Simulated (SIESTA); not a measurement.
# Energy of TlCl along an even scaling of the cell

System: TlCl (2 atoms in the cell).
Method: Kohn-Sham DFT of a periodic cell, PBE, PseudoDojo 0.4 standard, converted to PSML, no spin polarisation (SIESTA 5.4.2).

The 7 runs differ only in the geometry, by an even scaling of the cell at fixed fractional positions. The structure derives from an entry of the Crystallography Open Database.

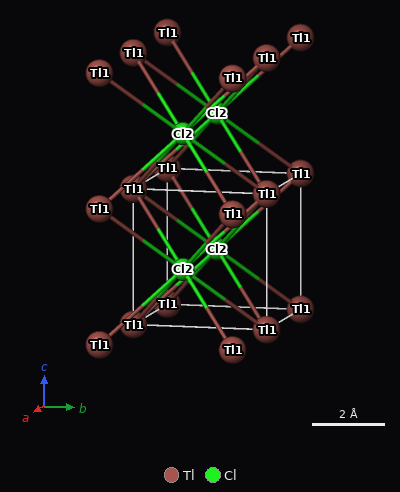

Figure 1. The structure of run 4 (ball-and-stick view of the cell of the calculation, repeated 2 × 1 × 2, seen slightly off an axis; atoms are numbered from 1 in the order of the input).

**Input of run 4**
```
SystemName                      TlCl
SystemLabel                     TlCl
NumberOfSpecies                 2
NumberOfAtoms                   2
%block ChemicalSpeciesLabel
  1  81 Tl
  2  17 Cl
%endblock ChemicalSpeciesLabel

LatticeConstant                 1.0 Ang
%block LatticeVectors
     3.8340000000     0.0000000000     0.0000000000
     0.0000000000     3.8340000000     0.0000000000
     0.0000000000     0.0000000000     3.8340000000
%endblock LatticeVectors
AtomicCoordinatesFormat         Ang
%block AtomicCoordinatesAndAtomicSpecies
     0.0000000000     0.0000000000     0.0000000000  1
     1.9170000000     1.9170000000     1.9170000000  2
%endblock AtomicCoordinatesAndAtomicSpecies

%block kgrid.MonkhorstPack
    7   0   0  0.0
    0   7   0  0.0
    0   0   7  0.0
%endblock kgrid.MonkhorstPack
XC.Functional                   GGA
XC.Authors                      PBE
PAO.BasisSize                   DZP
PAO.EnergyShift                 0.002 Ry
Mesh.Cutoff                     800 Ry
OccupationFunction              FD
ElectronicTemperature           0.05 eV
MaxSCFIterations                120
SCF.MustConverge                false
SCF.Mixer.Method                Pulay
SCF.Mixer.Weight                0.25
SCF.Mixer.History               8
SCF.DM.Tolerance                5.0e-05
SCF.H.Tolerance                 1.0e-03 eV
WriteForces                     true
Charge.Mulliken                 end
%block PAO.Basis
  Tl 4
  n=6 0 2
    6.899 0.000
  n=6 1 2
    9.500 0.000
  n=5 2 1
    4.687
  n=6 2 1
    9.500
%endblock PAO.Basis
```

Command:
```bash
siesta < TlCl.fdf > TlCl.out 2>&1
```

Run 2 differs from it as follows:
```diff
-     3.8340000000     0.0000000000     0.0000000000
-     0.0000000000     3.8340000000     0.0000000000
-     0.0000000000     0.0000000000     3.8340000000
+     3.7821828372     0.0000000000     0.0000000000
+     0.0000000000     3.7821828372     0.0000000000
+     0.0000000000     0.0000000000     3.7821828372
-     1.9170000000     1.9170000000     1.9170000000  2
+     1.8910914186     1.8910914186     1.8910914186  2
```

**Results, with one run withheld**

```csv
run,volume per atom (Å³),"free energy per atom, from the lowest run given (meV)",pressure (GPa),gap on the mesh (eV)
1,26.488,27.66,3.29,2.46
2,27.052,?,?,?
3,27.615,9.93,1.83,2.52
4,28.179,4.63,1.20,2.54
5,28.743,1.41,0.65,2.57
6,29.306,0.00,0.17,2.59
7,29.870,0.24,−0.29,2.61
```

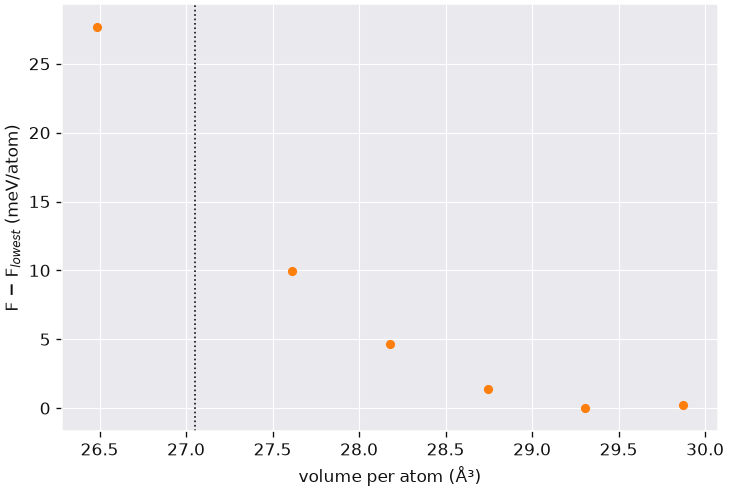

Figure 2. Free energy per atom of the runs given; the dotted line marks run 2.

Fit the runs given and predict run 2.

A cubic polynomial in V^(−2/3) (the Birch–Murnaghan form), fitted to the 6 runs given, misses them by at most 0.01 meV per atom. With x = V^(−2/3) − 0.10761 Å⁻², it reads F = 3.5908 + 2582.3 x + 4.5798e+05 x² + 1.8333e+06 x³ (meV per atom). At run 2 it gives 17.50 meV per atom, and the run itself gives 17.53. The slope of the fit gives a pressure −dF/dV of 2.51 GPa there, and the run prints 2.51 GPa. The fit has its minimum at 29.500 Å³ per atom, where V d²F/dV² gives 23.4 GPa: the bulk modulus at this level, since symmetry fixes the shape and the positions. The gap on the mesh goes, without turning, from 2.46 eV in run 1 to 2.61 eV in run 7; run 2 has 2.49 eV. These are gaps of this functional on this mesh, which can miss the band edges; they aren't the measured gap.

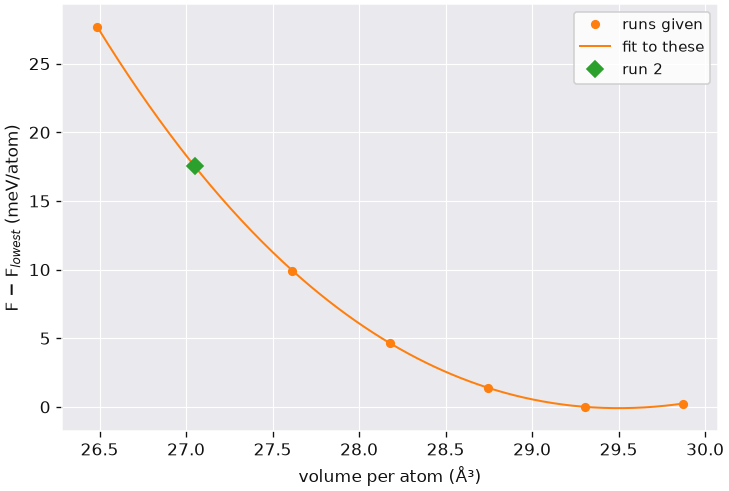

Figure 3. The fit and the withheld run.

**Some lines of the output (run 2)**
```
[...]
outcell: Cell volume (Ang**3)        :     54.1038
stepf: Fermi-Dirac step function
siesta: Etot    =     -2102.060256
siesta: FreeEng =     -2102.060256
        iscf     Eharris(eV)        E_KS(eV)     FreeEng(eV)     dDmax    Ef(eV) dHmax(eV)
siesta: E_KS(eV) =            -2102.5373
siesta: E_KS - E_eggbox =     -2102.5373
siesta: Etot    =     -2102.537262
siesta: FreeEng =     -2102.537262
siesta:         Fermi =      -4.809681
siesta: Cell volume =         54.103774 Ang**3
    Orbital volume contribution        =           2.481561 eV
```

Notes: Points of doubt noted for this run: mulliken charges of long orbitals. Spin–orbit coupling is left out, which matters for Tl. With a small basis of atomic orbitals these values can differ much from converged plane-wave results.

Run times: 7 timed runs behind this (PBE single point; inputs of 2 atoms) took 55 to 80 s of wall time each (median 66 s), on one thread of Arm Neoverse V1. The hosts were shared, so the times are rough.
